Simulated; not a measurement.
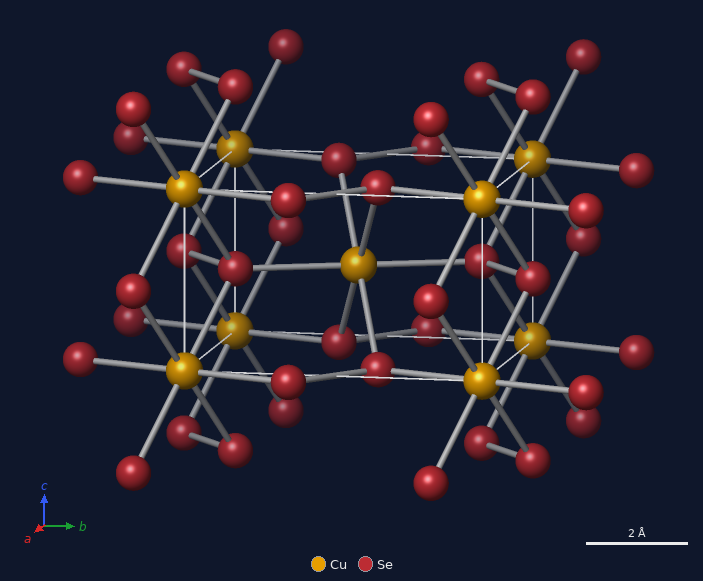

Structure drawing (ball-and-stick), viewed slightly off an axis. The lines enclose the conventional unit cell; boundary atoms appear with their images. A few atoms beyond the faces are included.

The composition is CuSe2.

What is the coordination of Cu?

Six Se in an octahedral arrangement at about 2.5 Å.

How many neighbours does Se have, and of what kind?

Each Se has three Cu and one Se in a distorted tetrahedral arrangement (about 2.5 Å to Cu, 2.4 Å to Se).

Describe the connectivity.

The bonds build a three-dimensional framework.

The starting point was a structure based on an entry of the Crystallography Open Database. It was relaxed at fixed volume with DFT PBEsol, scalar-relativistic, plane waves, PAW.

Cost: a run of the PBEsol fixed-volume relaxation behind this (6 atoms in its input) took 4.1 min of wall time on one thread of Arm Neoverse V1, with a peak memory of 0.79 GiB. The host was shared with other jobs. The program was a development build.
